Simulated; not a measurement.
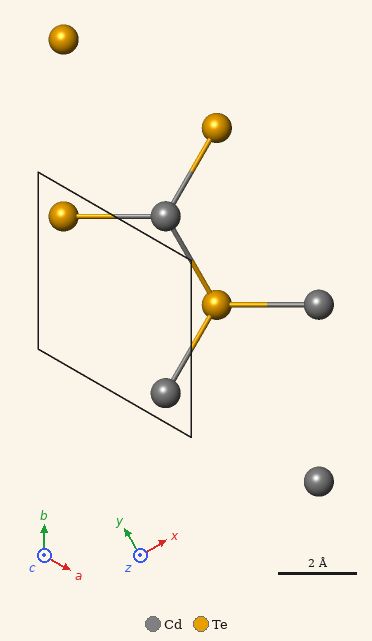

A scan of crystalline CdTe (Cmc2_1): the cell is strained equally along x and y, with the atoms kept at their fractional coordinates. x, y and z are the Cartesian axes of the input. The picture shows the reference cell. The picture is a ball-and-stick view of the cell of the calculation, repeated 2 × 2 × 1 with one cell outlined, seen along the c axis.

The calculation used DFT PBEsol, scalar-relativistic, plane waves, PAW. (plane-wave cutoff 420 eV; k-point mesh 6 × 6 × 4; occupations gaussian; smearing width 0.05 eV; no spin polarisation). Energies (free energies at the smearing named) are counted from the relaxed crystal.

```
Cd Te
1.0
     2.29139   -3.96890    0.00000
     2.29139    3.96890    0.00000
     0.00000    0.00000    7.51642
Cd Te
2 2
Direct
  0.83313 0.16687 0.00028
  0.16687 0.83313 0.50028
  0.16638 0.83362 0.87472
  0.83362 0.16638 0.37472
```

Question: Predict the energy profile (the strain: −0.0200, −0.0150, −0.0100, −0.0050, 0.0000, 0.0050, 0.0100, 0.0150, 0.0175, 0.0200).

Answer:
| strain | energy change (meV/atom) |
| --- | --- |
| −0.0200 | 10.0 |
| −0.0150 | 5.6 |
| −0.0100 | 2.5 |
| −0.0050 | 0.6 |
| 0.0000 | 0.0 |
| 0.0050 | 0.5 |
| 0.0100 | 2.1 |
| 0.0150 | 4.7 |
| 0.0175 | 6.4 |
| 0.0200 | 8.3 |

Of the computed points the lowest is at the strain 0.00, 0.0 meV/atom. The curvature at zero strain, (1/V) d²E/dε², is about 210 GPa; it is C₁₁ + C₂₂ + 2C₁₂ with clamped ions. The distortion keeps the space group Cmc2_1. At the strain −0.02 the cell of the drawing goes a 4.583 → 4.491 Å, b 4.583 → 4.491 Å.

Time and hardware: 10 of the runs behind this (PBEsol single point; inputs of 4 atoms) took 15 to 23 s of wall time each (median 20 s), on one thread of AMD EPYC 7R13 (Zen 3). Launch command: `dft run input.yaml --threads 1 --pin off --max-ram 2560MiB --backend cpu --events-out ev --progress --plain --runs-dir out`. The hosts were shared, so the times are rough. The program was a development build.
